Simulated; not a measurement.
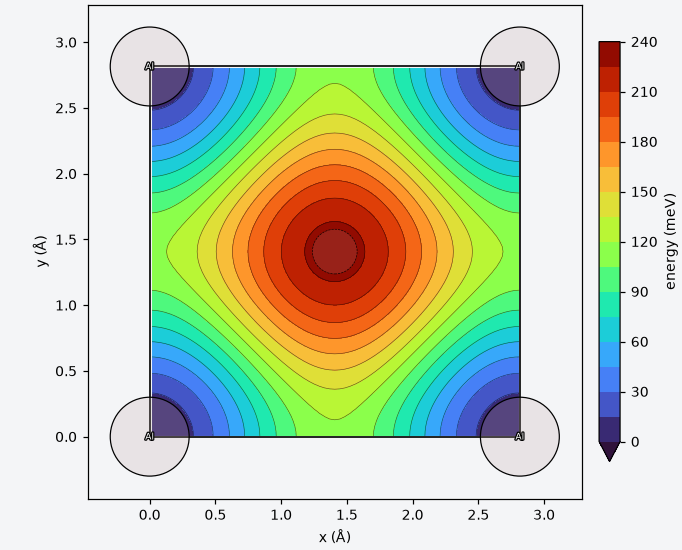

Cl on an Al(100) slab cut from the Fm-3m phase, its upper half relaxed before the scan (12 atoms of substrate and one adsorbate in a 2 × 2 cell). Cl is moved over the surface cell at a fixed height above a rigid substrate; the origin of the map has the adsorbate above Al9; the height is held at 3.00 Å. Places are given modulo a cell vector. The map is drawn in real space over the plane of the surface. The grid has 6 × 6 points; 10 points were computed and 26 follow by symmetry. Places are given in fractions of the 1 × 1 surface cell. Energies: meV, counted from the lowest grid point. The runs have no spin polarisation, so an open-shell adsorbate far from the surface lies too high. At a fixed height the lowest place need not be the adsorption site. These are results of DFT PBE+D3(BJ), scalar-relativistic, plane waves, PAW, not measurements. Settings: cutoff 420 eV, k-mesh 5×5×1, gaussian smearing 0.1 eV, no spin polarisation.

Drawn: filled contours, labelled circles for the atoms of the top layer and small ones for the second layer, the outline of one cell of the plane. Between grid points the surface is interpolated.

The lowest grid point is at the top site over a surface Al atom, (0/6, 0/6) of the cell vectors. It is the only kind of minimum in the scanned range. The highest grid point, a fourfold hollow over a second-layer Al atom, (3/6, 3/6) of the cell vectors, lies 233 meV above the lowest. On the interpolated surface the easiest way out of the lowest well to its copy in the next cell or period passes a barrier of about 118 meV. At the lowest point the adsorbate has 1 Al at 3.00 Å as nearest neighbours, at the highest 4 Al at 3.60 Å.

The system is changed to Cl on a Ti(100) slab cut from the Fm-3m phase, its upper half relaxed before the scan (12 atoms of substrate and one adsorbate in a 2 × 2 cell); all else is set up alike.

> How does the landscape change?

The lowest place stays at the top site over a surface Ti atom, (0/6, 0/6) of the cell vectors. The span from the lowest to the highest grid point shrinks from 233 to 106 meV. The easiest pass out of the lowest well goes from about 118 to about 61 meV on the interpolated surfaces. In the new map: at the lowest point the adsorbate has 1 Ti at 3.00 Å as nearest neighbours, at the highest 4 Ti at 3.62 Å.

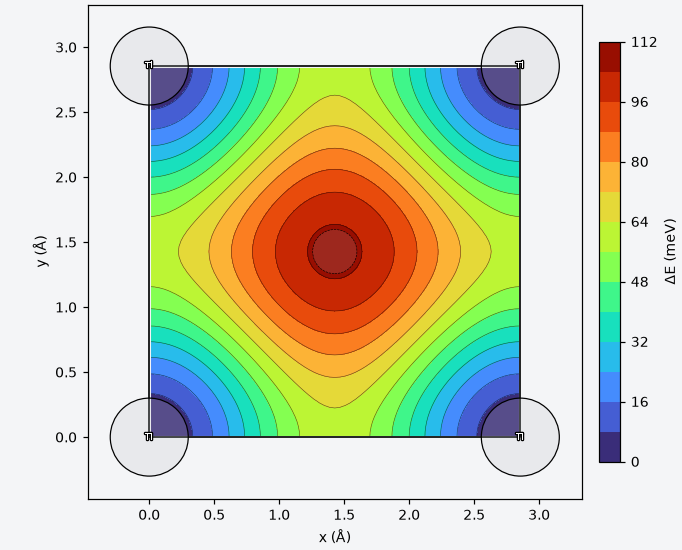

The map after the change, on a colour scale of its own. Drawn: filled contours, labelled circles for the atoms of the top layer and small ones for the second layer, the outline of one cell of the plane. Between grid points the surface is interpolated.

PAW datasets: the set soft_1.

Of two timed runs behind this (inputs of 13 atoms), the shorter took 3.9 min of wall time and the longer 15 min, on 1 to 2 threads of Intel Xeon Platinum 8259CL (Skylake/Cascade Lake) or Intel Xeon at 2.5 GHz (Skylake/Cascade Lake). Launch command of the longer: `dft run input.yaml --threads 2 --pin off --max-ram 6144MiB --backend cpu --events-out ev --progress --plain --runs-dir out`. The hosts were shared, and the program was a development build.
